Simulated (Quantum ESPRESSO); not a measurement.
## Li: 7 runs along one coordinate

System: Li (1 atom in the cell).
Method: Kohn-Sham DFT of a periodic cell, PBE, SSSP 1.3 efficiency PBE, no spin polarisation (Quantum ESPRESSO 7.5).

The 7 runs differ only in the geometry, by an even scaling of the cell at fixed fractional positions. The structure derives from an entry of the Crystallography Open Database.

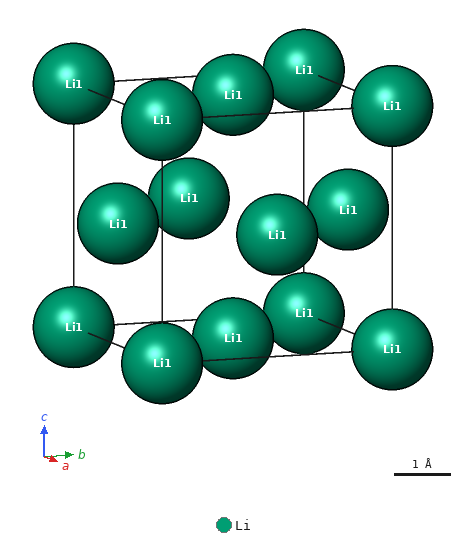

Figure 1. The structure of run 4 (spheres-only view of the cell 4 times as large as that of the calculation, set on its symmetry axes, seen slightly off an axis; atoms are numbered from 1 in the order of the input).

**Input of run 4**
```
&CONTROL
  calculation = 'scf'
  prefix = 'pwscf'
  outdir = './tmp'
  pseudo_dir = './pseudo'
  tprnfor = .true.
  tstress = .true.
  disk_io = 'nowf'
/
&SYSTEM
  ibrav = 0
  nat = 1
  ntyp = 1
  ecutwfc = 55
  ecutrho = 440
  nbnd = 6
  occupations = 'smearing'
  smearing = 'fd'
  degauss = 0.00367493
/
&ELECTRONS
  conv_thr = 2d-10
  electron_maxstep = 120
  mixing_beta = 0.5
/
ATOMIC_SPECIES
Li     6.9400 li_pbe_v1.4.uspp.F.UPF
CELL_PARAMETERS angstrom
   0.0000000000    2.2020000000    2.2020000000
   2.2020000000    0.0000000000    2.2020000000
   2.2020000000    2.2020000000    0.0000000000
ATOMIC_POSITIONS crystal
Li     0.0000000000    0.0000000000    0.0000000000
K_POINTS automatic
10 10 10 0 0 0
```

Command:
```bash
OMP_NUM_THREADS=1 pw.x -in pw.in > pw.out
```

Run 3 differs from it as follows:
```diff
-   0.0000000000    2.2020000000    2.2020000000
-   2.2020000000    0.0000000000    2.2020000000
-   2.2020000000    2.2020000000    0.0000000000
+   0.0000000000    2.1872210312    2.1872210312
+   2.1872210312    0.0000000000    2.1872210312
+   2.1872210312    2.1872210312    0.0000000000
```

**Results, with one run withheld**

| run | volume per atom (Å³) | free energy per atom, from the lowest run given (meV) | pressure (GPa) |
| --- | --- | --- | --- |
| 1 | 20.073 | 0.00 | 0.12 |
| 2 | 20.500 | 0.08 | −0.17 |
| 3 | 20.927 | ? | ? |
| 4 | 21.354 | 2.38 | −0.67 |
| 5 | 21.781 | 4.48 | −0.89 |
| 6 | 22.208 | 7.14 | −1.10 |
| 7 | 22.635 | 10.31 | −1.28 |

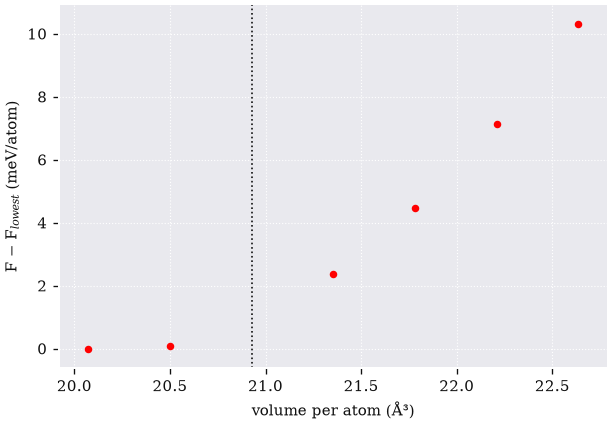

Figure 2. Free energy per atom of the runs given; the dotted line marks run 3.

What should run 3 give?

A cubic polynomial in V^(−2/3) (the Birch–Murnaghan form), fitted to the 6 runs given, misses them by under 0.01 meV per atom. With x = V^(−2/3) − 0.12976 Å⁻², it reads F = 2.5514 − 1076.7 x + 1.1228e+05 x² − 2.712e+05 x³ (meV per atom). At run 3 it gives 0.89 meV per atom, and the run itself gives 0.89. The slope of the fit gives a pressure −dF/dV of −0.44 GPa there, and the run prints −0.43 GPa. The fit has its minimum at 20.241 Å³ per atom, where V d²F/dV² gives 13.8 GPa: the bulk modulus at this level, since symmetry fixes the shape and the positions.

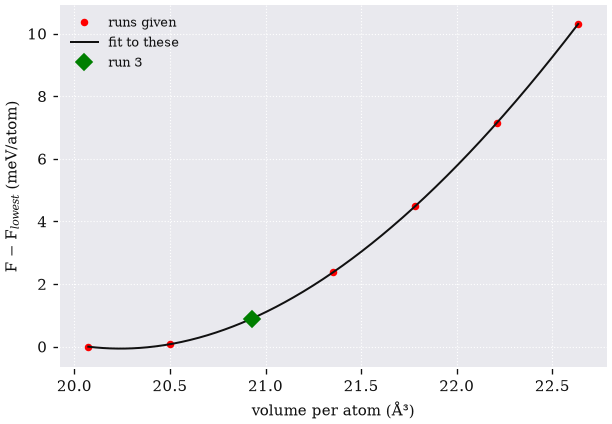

Figure 3. The fit and the withheld run.

**Some lines of the output (run 3)**
```
[...]
     unit-cell volume          =     141.2227 (a.u.)^3
     number of k points=    47  Fermi-Dirac smearing, width (Ry)=  0.0037
     total energy              =     -14.48925214 Ry
     total energy              =     -14.46843444 Ry
     total energy              =     -14.47169050 Ry
     total energy              =     -14.47220305 Ry
     total energy              =     -14.47220557 Ry
     total energy              =     -14.47220559 Ry
     total energy              =     -14.47220560 Ry
     the Fermi energy is     0.7797 ev
!    total energy              =     -14.47220560 Ry
     The total energy is F=E-TS. E is the sum of the following terms:
     Computing stress (Cartesian axis) and pressure
          total   stress  (Ry/bohr**3)                   (kbar)     P=       -4.34
```

Time and hardware: 7 timed runs behind this (PBE single point) took 3 to 3.4 s of wall time each (median 3.3 s), on one thread of Intel Xeon 6975P-C (Granite Rapids). The hosts were shared, so the times are rough.
